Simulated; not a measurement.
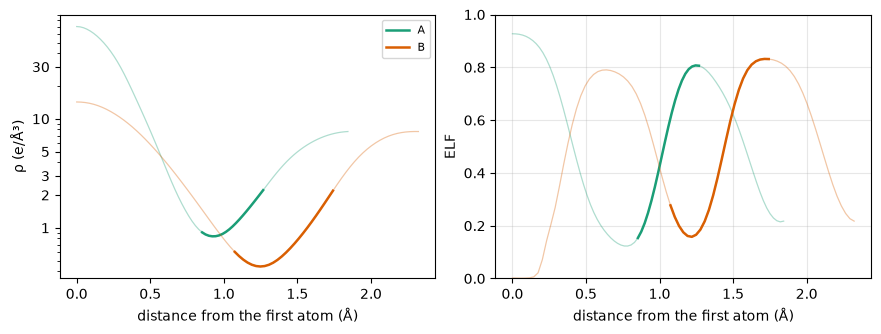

*EuCuO2. Valence pseudo-density and electron localisation function along straight lines between neighbouring atoms. Thin, pale parts lie inside the atomic spheres.*

Space group R-3m; not relaxed (largest force 1.0 eV/Å); computed pressure about 3 GPa in this cell; no Hubbard U on the f states and no spin–orbit coupling; spin-polarised.

Theory: DFT, PBE, PAW with the program's default frozen-core files, scalar-relativistic.

The density is the valence pseudo-density of a PAW calculation; it isn't the true density close to the nuclei.

Input

```
crystal:
  lattice:
    - [1.815, 1.0478907386, 5.69]
    - [-1.815, 1.0478907386, 5.69]
    - [0.0, -2.0957814772, 5.69]
  atoms:
    - { symbol: Eu, position: [0.5, 0.5, 0.5], spin: 7.0 }
    - { symbol: Cu, position: [0.0, 0.0, 0.0] }
    - { symbol: O, position: [0.108, 0.108, 0.108] }
    - { symbol: O, position: [0.892, 0.892, 0.892] }
magnetization:
  spin_polarized: true
kpoints:
  mp_grid: { grid: [9, 9, 9] }
scf:
  occupations: { method: fermi_dirac, width: 0.025 }
hamiltonian:
  xc: pbe
  pseudopotentials: { kind: paw }
output:
  forces: true
  stress: true
  eigenvalues: true
  write_density: true
  write_potential: true
  elf: true
  volumetric_format: npy
```

Run with:

```sh
dft run input.yaml --threads 2 --pin off --max-ram 6144MiB --backend cpu --events-out ev --progress --plain --runs-dir out
```

Below, planes, directions and counts refer to the conventional cell (a = 3.63 Å, b = 3.63 Å, c = 17.07 Å, α = 90.00°, β = 90.00°, γ = 120.00°).

Q: Which curve belongs to which contact (Cu–O and Eu–O)? The first atom named is at distance zero.

A: Curve A: Cu–O (1.84 Å): ρ is about 0.84 e/Å³ halfway; the ELF peaks at about 0.80 in the valence shell of O, 0.6 Å from its nucleus, and is about 0.25 at the midpoint; no shared electron pair shows on this line. Curve B: Eu–O (2.32 Å): ρ is about 0.48 e/Å³ halfway; the ELF peaks at about 0.85 in the valence shell of O, 0.6 Å from its nucleus, and drops to about 0.15 between the two atoms: no localised pair shows between them.

Cost: the run behind this (4 atoms in its input) took 27 s of wall time on 2 threads of Arm Neoverse V2, with a peak memory of 0.59 GiB. The host was shared, so the time is rough. The program was a development build.
